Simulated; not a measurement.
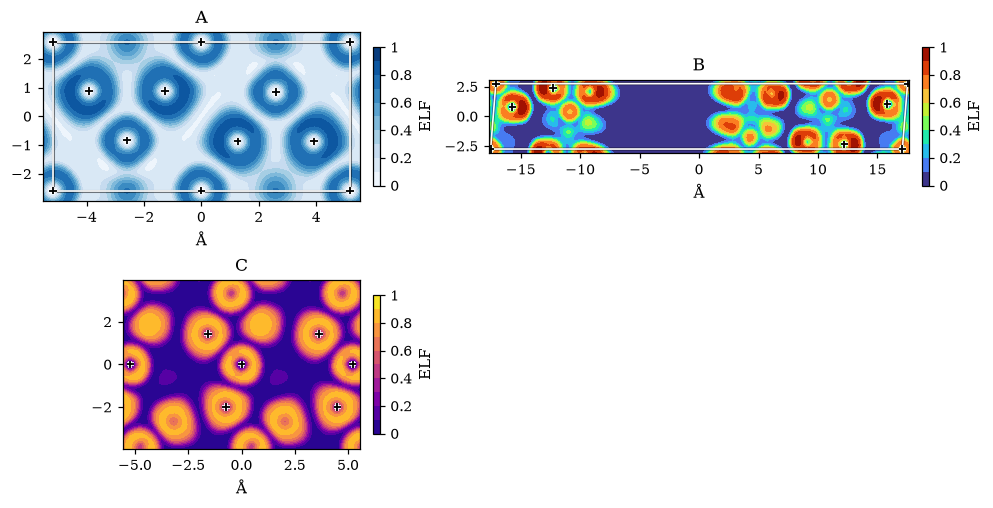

The electron localisation function of 3 systems, each on a plane through atoms (crosses mark nuclei in the plane).

All numbers below come from DFT, r2SCAN, plane-wave PAW, default files, scalar-relativistic, frozen cores.

System 1: MoS₂, the (111) plane of the conventional cell. Space group P-3m1; a cell that goes back to a database of computed crystals (as listed there, or changed since), not necessarily the ambient phase; the program warned that a starting moment wasn't kept; spin-polarised, but the moments vanished.

```
CELL_PARAMETERS angstrom
3.18372 0.00000 0.00000
-1.59186 2.75718 0.00000
0.00000 0.00000 34.47924
ATOMIC_POSITIONS crystal
Mo 0.66667 0.33333 0.90644
Mo 0.66667 0.33333 0.27910
Mo 0.33333 0.66667 0.72090
Mo 0.33333 0.66667 0.09356
S 0.33333 0.66667 0.95145
S 0.33333 0.66667 0.32409
S 0.66667 0.33333 0.76591
S 0.66667 0.33333 0.13857
S 0.33333 0.66667 0.86143
S 0.33333 0.66667 0.23409
S 0.66667 0.33333 0.67591
S 0.66667 0.33333 0.04855
```

System 2: Ta₅N₆, the (11̄0) plane of the conventional cell. Space group P6₃/mcm; computed pressure about 2 GPa in this cell.

```
Ta N
1.0
     5.17600    0.00000    0.00000
    -2.58800    4.48255    0.00000
     0.00000    0.00000   10.35300
Ta N
10 12
Cartesian
  0.0000 2.9884 0.0000
  2.5880 1.4942 5.1765
  2.5880 1.4942 0.0000
  0.0000 2.9884 5.1765
  1.6811 0.0000 2.5882
  0.8406 1.4559 7.7647
  -0.8406 1.4559 2.5882
  3.4949 0.0000 7.7647
  1.7474 3.0267 2.5882
  -1.7474 3.0267 7.7647
  1.7477 0.0000 6.4346
  0.8739 1.5136 1.2581
  -0.8739 1.5136 6.4346
  3.4283 0.0000 1.2581
  1.7141 2.9690 6.4346
  -1.7141 2.9690 1.2581
  -1.7141 2.9690 3.9184
  1.7141 2.9690 9.0949
  3.4283 0.0000 3.9184
  -0.8739 1.5136 9.0949
  0.8739 1.5136 3.9184
  1.7477 0.0000 9.0949
```

System 3: ZrO₂, the (011̄) plane of the conventional cell. Space group P2₁/c; computed pressure about 10 GPa in this cell.

```cif
data_structure
_symmetry_space_group_name_H-M 'P 1'
_symmetry_Int_Tables_number 1
_cell_length_a 5.2130
_cell_length_b 4.9670
_cell_length_c 5.3180
_cell_angle_alpha 90.000
_cell_angle_beta 100.160
_cell_angle_gamma 90.000
_cell_volume 135.54
loop_
_atom_site_label
_atom_site_type_symbol
_atom_site_fract_x
_atom_site_fract_y
_atom_site_fract_z
_atom_site_occupancy
Zr1 Zr 0.27212 0.04023 0.21128 1
Zr2 Zr 0.72788 0.54023 0.28872 1
Zr3 Zr 0.72788 0.95977 0.78872 1
Zr4 Zr 0.27212 0.45977 0.71128 1
O1 O 0.04348 0.28450 0.38209 1
O2 O 0.95652 0.78450 0.11791 1
O3 O 0.95652 0.71550 0.61791 1
O4 O 0.04348 0.21550 0.88209 1
O5 O 0.45741 0.75053 0.47639 1
O6 O 0.54259 0.25053 0.02361 1
O7 O 0.54259 0.24947 0.52361 1
O8 O 0.45741 0.74947 0.97639 1
```

### Which map belongs to which system?

Panel A is system 2, Ta₅N₆: the plane holds Ta and N. Ta–N (2.13 Å): the ELF peaks at about 0.80 in the valence shell of N, 0.6 Å from its nucleus, and is about 0.20 at the midpoint: no localised pair shows between them. Panel B is system 1, MoS₂: the plane holds Mo and S. Mo–S (2.41 Å): the ELF peaks at about 0.85 in the valence shell of S, 0.8 Å from its nucleus, and is about 0.45 at the midpoint. Panel C is system 3, ZrO₂: the plane holds Zr and O. Zr–O (2.14 Å): the ELF peaks at about 0.80 in the valence shell of O, 0.6 Å from its nucleus, and drops to about 0.20 between the two atoms; no localised pair shows between them.

Time and hardware: 3 timed runs behind this (inputs of 12 to 22 atoms) needed 53 s to 3.8 min of wall time each, on one thread of Intel Xeon Platinum 8259CL (Skylake/Cascade Lake). Launch command: `dft run input.yaml --threads 1 --pin off --max-ram 3072MiB --backend cpu --events-out ev --progress --plain --runs-dir out`. The hosts were shared with other jobs. The program was a development build.
